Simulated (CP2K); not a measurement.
# Ge: 6 runs along one coordinate

System: Ge (Cmmm, 1 atom in the cell).
Method: Kohn-Sham DFT of a periodic cell, PBEsol, GTH-PBE with UZH-TZVP basis, no spin polarisation (CP2K 2026.2).

The 6 runs differ only in the geometry, by an even scaling of the cell at fixed fractional positions. The structure derives from a Materials Project entry.

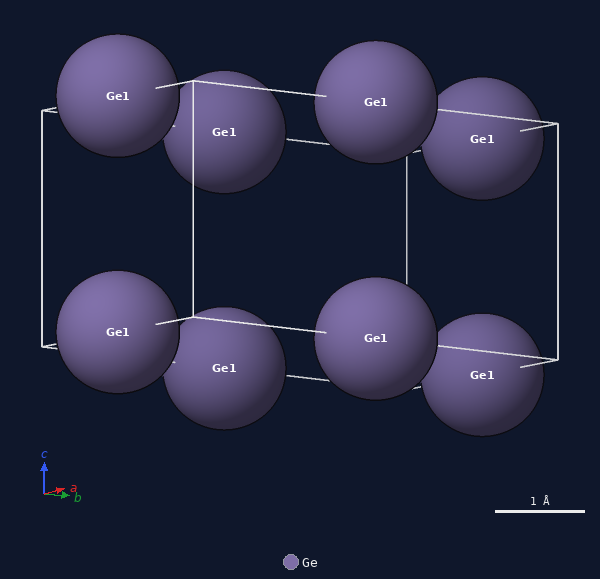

Figure 1. The structure of run 4 (spheres-only view of the cell 2 times as large as that of the calculation, set on its symmetry axes, seen at an oblique angle; atoms are numbered from 1 in the order of the input). An atom can appear more than once, as a periodic image.

### Input of run 4
```
&GLOBAL
  PROJECT ge_eos
  RUN_TYPE ENERGY_FORCE
  PRINT_LEVEL LOW
&END GLOBAL
&FORCE_EVAL
  METHOD QS
  STRESS_TENSOR ANALYTICAL
  &DFT
    BASIS_SET_FILE_NAME BASIS_MOLOPT_UZH
    POTENTIAL_FILE_NAME POTENTIAL_UZH
    WFN_RESTART_FILE_NAME previous-RESTART.kp
    &MGRID
      CUTOFF 450
      REL_CUTOFF 60
      NGRIDS 5
    &END MGRID
    &QS
      METHOD GPW
      EPS_DEFAULT 1.0E-10
    &END QS
    &KPOINTS
      SCHEME MONKHORST-PACK 11 11 10
      GAMMA_CENTERED T
      SYMMETRY T
      SYMMETRY_BACKEND SPGLIB
    &END KPOINTS
    &SCF
      SCF_GUESS RESTART
      EPS_SCF 1.0E-6
      MAX_SCF 100
      ADDED_MOS 8
      CHOLESKY OFF
      EPS_EIGVAL 1.0E-7
      &DIAGONALIZATION ON
        ALGORITHM STANDARD
      &END DIAGONALIZATION
      &MIXING ON
        METHOD BROYDEN_MIXING
        ALPHA 0.4
        BETA 1.5
        NBUFFER 8
      &END MIXING
      &SMEAR ON
        METHOD FERMI_DIRAC
        ELECTRONIC_TEMPERATURE 580.23
      &END SMEAR
    &END SCF
    &XC
      &XC_FUNCTIONAL
        &GGA_X_PBE_SOL
        &END GGA_X_PBE_SOL
        &GGA_C_PBE_SOL
        &END GGA_C_PBE_SOL
      &END XC_FUNCTIONAL
    &END XC
    &PRINT
      &KPOINTS ON
      &END KPOINTS
      &MULLIKEN ON
      &END MULLIKEN
      &MO ON
        ENERGIES T
        OCCUPATION_NUMBERS T
        &EACH
          QS_SCF 0
        &END EACH
        ADD_LAST NUMERIC
      &END MO
    &END PRINT
  &END DFT
  &SUBSYS
    &CELL
      A 2.9716192547 0.0000000000 0.0000000000
      B -1.6403811863 2.4778358618 0.0000000000
      C 0.0000000000 0.0000000000 2.7161006002
      PERIODIC XYZ
    &END CELL
    &COORD
      SCALED
      Ge  0.5000000000 0.5000000000 0.0000000000
    &END COORD
    &KIND Ge
      BASIS_SET TZVP-MOLOPT-PBE-GTH-q4
      POTENTIAL GTH-PBE-q4
    &END KIND
    &PRINT
      &ATOMIC_COORDINATES ON
      &END ATOMIC_COORDINATES
      &CELL ON
      &END CELL
    &END PRINT
  &END SUBSYS
  &PRINT
    &FORCES ON
    &END FORCES
    &STRESS_TENSOR ON
    &END STRESS_TENSOR
  &END PRINT
&END FORCE_EVAL
```

Command:
```bash
OMP_NUM_THREADS=1 cp2k.psmp -i ge_eos.inp -o ge_eos.out
```

Lattice vectors (Å) and fractional positions of run 4:
```
   2.971619    0.000000    0.000000
  -1.640381    2.477836    0.000000
   0.000000    0.000000    2.716101
Ge  0.500000  0.500000  0.000000
```

Run 3 differs from it as follows:
```diff
-      A 2.9716192547 0.0000000000 0.0000000000
-      B -1.6403811863 2.4778358618 0.0000000000
-      C 0.0000000000 0.0000000000 2.7161006002
+      A 2.9322554243 0.0000000000 0.0000000000
+      B -1.6186517247 2.4450129790 0.0000000000
+      C 0.0000000000 0.0000000000 2.6801215215
```

### Results, with one run withheld

| run | volume per atom (Å³) | free energy per atom, from the lowest run given (meV) | pressure (GPa) |
| --- | --- | --- | --- |
| 1 | 18.431 | 7.31 | 3.90 |
| 2 | 18.823 | 0.00 | 2.11 |
| 3 | 19.215 | ? | ? |
| 4 | 19.999 | 1.26 | −2.21 |
| 5 | 20.391 | 8.12 | −3.37 |
| 6 | 20.783 | 17.64 | −4.39 |

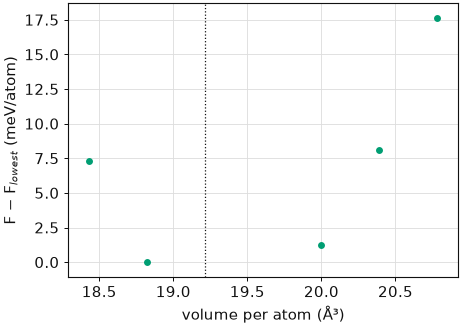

Figure 2. Free energy per atom of the runs given; the dotted line marks run 3.

Estimate the energy of run 3 from the others.

A cubic polynomial in V^(−2/3) (the Birch–Murnaghan form), fitted to the 5 runs given, misses them by under 0.01 meV per atom. With x = V^(−2/3) − 0.13733 Å⁻², it reads F = −2.3474 − 1441.2 x + 5.0513e+05 x² + 8.1722e+05 x³ (meV per atom). At run 3 it gives −3.16 meV per atom, and the run itself gives −3.16. The slope of the fit gives a pressure −dF/dV of 0.51 GPa there, and the run prints 0.51 GPa. The fit has its minimum at 19.348 Å³ per atom, where V d²F/dV² gives 72.1 GPa. Cell shape and fractional positions are held, so this is the stiffness under even scaling; the relaxed bulk modulus wasn't computed.

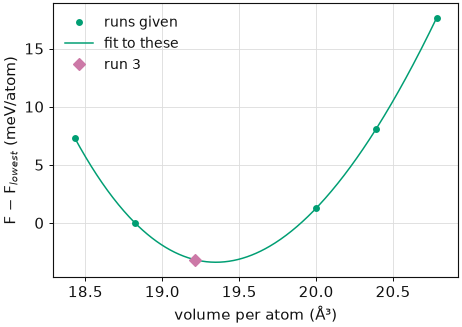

Figure 3. The fit and the withheld run.

### Some lines of the output (run 3)
```
[...]
  Total energy (extrapolated to T->0):                         -3.91636579351102
 MO| E(Fermi):            0.218469 a.u.          5.944832 eV
 MO| Band gap:            0.079753 a.u.          2.170185 eV
 MO| Band gap:            0.212295 a.u.          5.776828 eV
 MO| Band gap:            0.325271 a.u.          8.851075 eV
 MO| Band gap:            0.331292 a.u.          9.014910 eV
 MO| Band gap:            0.331690 a.u.          9.025755 eV
 MO| Band gap:            0.005027 a.u.          0.136798 eV
 MO| Band gap:            0.057093 a.u.          1.553569 eV
 MO| Band gap:            0.175898 a.u.          4.786441 eV
 MO| Band gap:            0.195582 a.u.          5.322057 eV
 MO| Band gap:            0.196715 a.u.          5.352897 eV
 MO| Band gap:            0.196951 a.u.          5.359308 eV
 MO| Band gap:            0.021972 a.u.          0.597891 eV
```

Cost: 6 timed runs behind this (PBEsol single point) took 10 to 14 s of wall time each (median 12 s), on one thread of Arm Neoverse V2. The hosts were shared with other jobs.
